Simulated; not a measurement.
# Run report: Zr₇BO₁₆ (charge −1), geometry relaxation (part 4 of 4)

The same run, continued: Zr₇BO₁₆ (defect cell, 24 atoms in the cell, total charge −1); DFT, PBE, plane-wave PAW, default files, scalar-relativistic, no spin polarisation; cutoff 420 eV, 3×3×3 k-mesh, Fermi–Dirac smearing of 0.01 eV. The structure derives from an entry of the Crystallography Open Database. It belongs to a series of runs on one base structure; here: B on a Zr site, charge -1, ions relaxed.

Geometry of the input (Å; fractional positions):
```
-0.8478  5.2023  5.2552
4.3009  0.0000  5.2552
5.1487  5.2023  0.0000
B  0.9862  0.2228  0.0534
Zr 0.4863  0.7228  0.5534
Zr 0.0534  0.2376  0.4862
Zr 0.5535  0.7375  0.9862
Zr 0.5138  0.2772  0.4465
Zr 0.0138  0.7772  0.9465
Zr 0.4465  0.2625  0.0137
Zr 0.9466  0.7624  0.5137
O  0.3930  0.0861  0.3629
O  0.8931  0.5861  0.8628
O  0.8628  0.1580  0.3930
O  0.3628  0.6579  0.8930
O  0.1069  0.4138  0.1371
O  0.6069  0.9138  0.6371
O  0.6371  0.3421  0.1069
O  0.1371  0.8420  0.6069
O  0.3042  0.0421  0.0273
O  0.8042  0.5421  0.5273
O  0.0273  0.1264  0.8042
O  0.5273  0.6264  0.3042
O  0.1958  0.4579  0.4727
O  0.6958  0.9579  0.9727
O  0.4727  0.3736  0.6958
O  0.9727  0.8736  0.1958
```

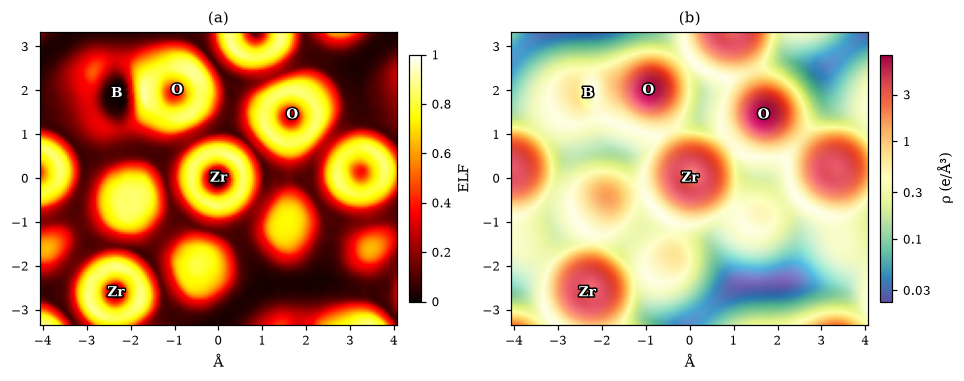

Fig. 1: (a) ELF; (b) valence charge density (pseudo) on the (001) plane of the calculation cell. Atoms in the plane: B, Zr and O. B–O (1.37 Å): ρ at the midpoint is about 2.1 e/Å³; the ELF peaks at about 0.85 between the atoms (a polar covalent bond). Zr–O (2.22 Å): ρ at the midpoint is about 0.5 e/Å³; the ELF peaks at about 0.85 in the valence shell of O, 0.6 Å from its nucleus, and drops to about 0.15 between the two atoms. Away from the nuclei the density in this plane falls to 0.02 e/Å³ at its lowest. The strong features right at Zr lie inside the PAW spheres (semicore, d or f shells) and say nothing about bonding.

Summary

- outcome: converged
- electrons treated: 184
- free energy: −38548.6576 eV
- Fermi energy: 11.255 eV
- gap on the k-point mesh: 3.76 eV
- pressure: 1.50 GPa
- final volume: 281.52 Å³
- field gradient V_zz (10²¹ V/m²): B 2.49, Zr 4.69, Zr 9.00, Zr 1.78, Zr −6.01, Zr 6.99, Zr 7.70, Zr −8.00 (the first 8 of 24 sites)
- largest force (length of the vector) at the end: 0.014 eV/Å
- hardware: 1 thread of Arm Neoverse N1, 24 GiB of memory available, shared host
- wall time: 22 min
- peak memory: 0.8 GiB

Warnings of the run: the field gradients leave out spin–orbit coupling; the SCF threshold is looser than advised for the printed stress.
